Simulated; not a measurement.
Al23FeP24: several calculations on one system

Part 1: Relaxation

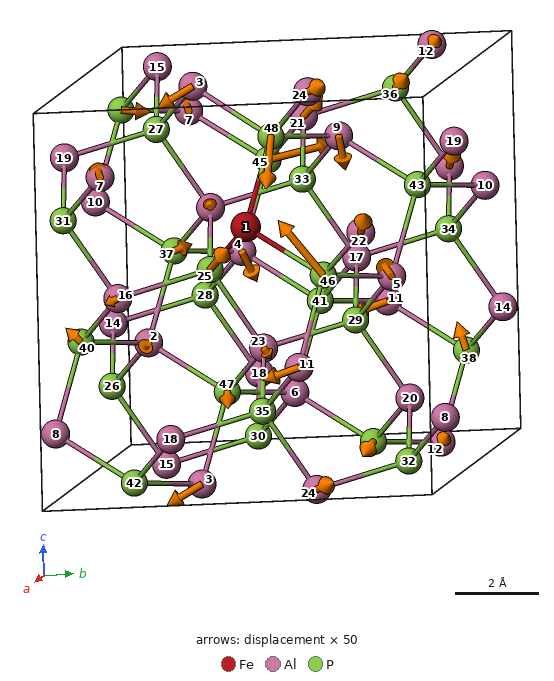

This is a relaxation of a defect cell of composition Al23FeP24 (cell charge +1). The starting structure is drawn; orange arrows show the displacements, 50 times their true length.

A ball-and-stick model of the cell of the calculation, seen slightly off an axis.

Case: Fe on a Al site (b), charge +1, atoms relaxed at the host's cell.

All numbers below come from an electronic-structure code, DFT PBE, scalar-relativistic, plane waves, PAW. Settings: plane-wave cutoff 420 eV; k-point mesh 2 × 2 × 2; occupations gaussian; smearing width 0.01 eV; mesh shifted by (0.5, 0.5, 0.5); collinear spin; atoms relaxed in a fixed cell; force threshold 0.025 eV/Å; at most 45 steps.

**Which element moves most?**

Phosphorus: up to 0.035 Å, against 0.021 Å for aluminium.

**What did the optimiser do to the structure, and how much energy did it gain?**

After 2 accepted moves (3 points after the start) the energy has fallen by 36.1 meV per cell of the calculation. Largest force component: 0.29 eV/Å at the start, 0.018 eV/Å at the end. 1 step only repeated the SCF at the same geometry. The largest moves, 0.035 Å, are those of P atoms. Largest moves by element: P 0.035 Å, Al 0.021 Å, Fe 0.006 Å. The cell doesn't change. Some distances before and after: Fe–P 2.343 → 2.313 Å, Al–P 2.387 → 2.416 Å, Al–P 2.384 → 2.394 Å.

Limits of the set-up: the cell is charged, on a uniform background, and energies carry no finite-size correction.

Part 2: Relaxation

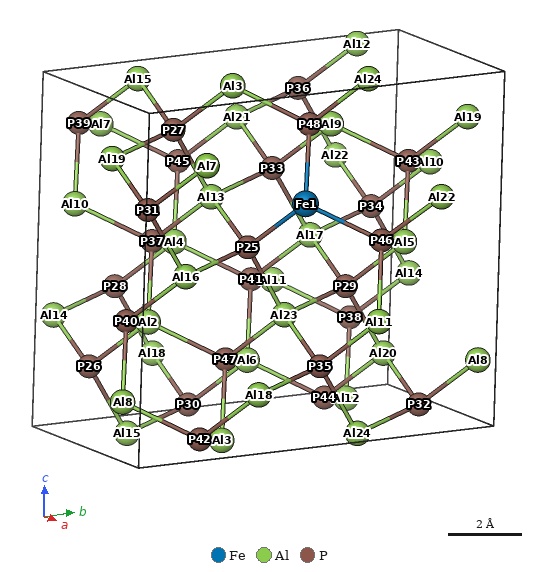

A defect cell of composition Al23FeP24 (cell charge −1), before the relaxation. Style: ball-and-stick. Shown: the cell of the calculation, slightly off an axis.

Case: Fe on a Al site (b), charge -1, atoms relaxed at the host's cell.

The calculation used DFT PBE, scalar-relativistic, plane waves, PAW.

Set-up: plane-wave cutoff 420 eV; k-point mesh 2 × 2 × 2; occupations gaussian; smearing width 0.01 eV; mesh shifted by (0.5, 0.5, 0.5); collinear spin; atoms relaxed in a fixed cell; force threshold 0.025 eV/Å; at most 45 steps.

```xyz
48
Lattice="-7.7752 0.0000 -6.3808 3.8876 6.7336 -6.3808 3.8876 -6.7336 -6.3808" Properties=species:S:1:pos:R:3 pbc="T T T"
Fe   -1.9438   -1.1223  -12.7530
Al   -1.9438   -1.1223   -6.3798
Al   -0.0042   -4.4806  -12.7635
Al    1.9533   -1.1228   -6.3827
Al   -0.0052    2.2366  -12.7635
Al    0.0007    2.2452   -6.3808
Al   -3.8848   -4.4806  -12.7607
Al   -1.9448    5.6115  -12.7616
Al    1.9350   -1.1240  -12.7607
Al    3.8879    2.2436  -12.7616
Al   -3.8817    2.2378  -12.7607
Al    5.8314   -1.1223  -12.7607
Al   -0.0042   -2.2422   -9.5762
Al    3.8887    4.4880   -9.5717
Al    1.9442   -5.6099   -9.5717
Al   -3.8835   -2.2421   -9.5762
Al    1.9423    1.1223   -9.5720
Al   -5.8307    1.1210   -9.5720
Al   -1.9431   -5.6100   -9.5720
Al   -0.0014    4.4886   -9.5717
Al    3.8897   -2.2434   -9.5620
Al   -1.9439    1.1199  -15.9429
Al   -1.9437    1.1175   -9.5762
Al   -0.0020   -2.2432  -15.9429
P    -1.9438   -1.1223  -10.4105
P    -1.9438   -1.1223   -3.9876
P     0.0003   -4.4878  -10.3715
P     1.9447   -1.1231   -3.9906
P    -0.0012    2.2441  -10.3715
P     0.0011    2.2457   -3.9866
P    -3.8886   -4.4889  -10.3669
P    -1.9454    5.6117  -10.3675
P     1.9442   -1.1232  -10.3669
P     3.8881    2.2430  -10.3675
P    -3.8870    2.2453  -10.3669
P     5.8314   -1.1223  -10.3717
P     0.0018   -2.2439   -7.1805
P     3.8884    4.4862   -7.1800
P     1.9458   -5.6092   -7.1800
P    -3.8879   -2.2464   -7.1805
P     1.9456    1.1223   -7.1797
P    -5.8324    1.1237   -7.1797
P     1.9430    1.1207  -13.5605
P    -0.0028    4.4897   -7.1800
P     3.9193   -2.2266   -7.1655
P    -1.9442    1.0859  -13.5464
P    -1.9453    1.1235   -7.1805
P    -0.0313   -2.2260  -13.5464
```

Q: What does the optimiser find from here?

A: The energy falls by 47.5 meV per cell of the calculation in 2 geometry steps. The largest force component goes from 0.32 to 0.019 eV/Å. The largest moves, 0.028 Å, are those of Al7, Al9 and Al11. Al7 goes along [1 2 −1]. By element the largest moves are Al 0.028 Å, P 0.010 Å, Fe 0.003 Å. The cell doesn't change. Some distances before and after: Al11–P46 2.387 → 2.364 Å, Al21–P45 2.397 → 2.375 Å, Al11–P41 2.383 → 2.392 Å, Al11–P35 2.394 → 2.400 Å. The run took 4.3 min on 4 threads of Arm Neoverse N1, with other jobs on the host, peak memory 3.1 GiB.

Step by step:

```tsv
step	E − E(0), meV/atom	largest force component, eV/Å
0	0.00	0.3239
1	-0.96	0.0805
2	-0.99	0.0188
```

Limits of the set-up: the cell is charged, on a uniform background, and energies carry no finite-size correction.

Part 3: Defect

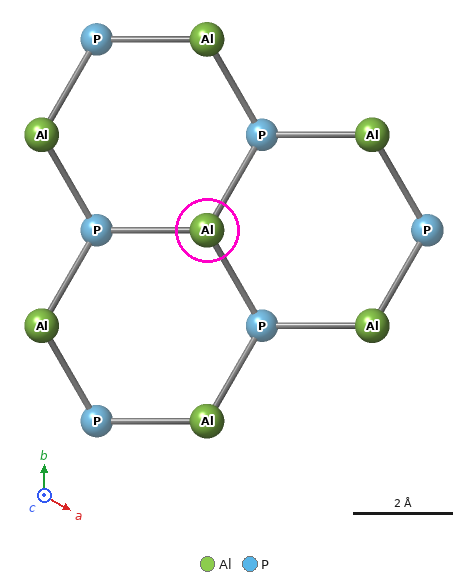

Perfect AlP. The picture is a ball-and-stick view of the atoms within 4.6 Å of one point, in a slice 3.4 Å thick across the line of sight, seen along the c axis.

Level of theory: DFT PBE, scalar-relativistic, plane waves, PAW. (plane-wave cutoff 420 eV; k-point mesh 2 × 2 × 2; occupations gaussian; smearing width 0.01 eV; mesh shifted by (0.5, 0.5, 0.5); collinear spin) The cell is small and the k-mesh coarse, so the numbers are rough. A uniform background neutralises the charged cell. The axes drawn are those of the host's conventional cell.

An aluminium atom is replaced by iron at the ringed place, in charge state +1. The supercell has 48 sites, and the atoms are relaxed at the host's cell.

How do the neighbours respond?

Answer. In the host the Al atom has 4 P at 2.38 to 2.39 Å; the Fe atom ends with 4 P at 2.31 to 2.32 Å. Of the host's atoms, a phosphorus atom moves furthest from its site, by 0.07 Å.

The relaxed defect, seen from the same direction:

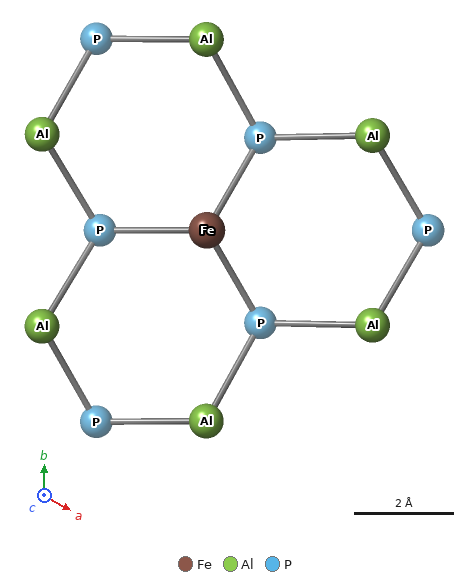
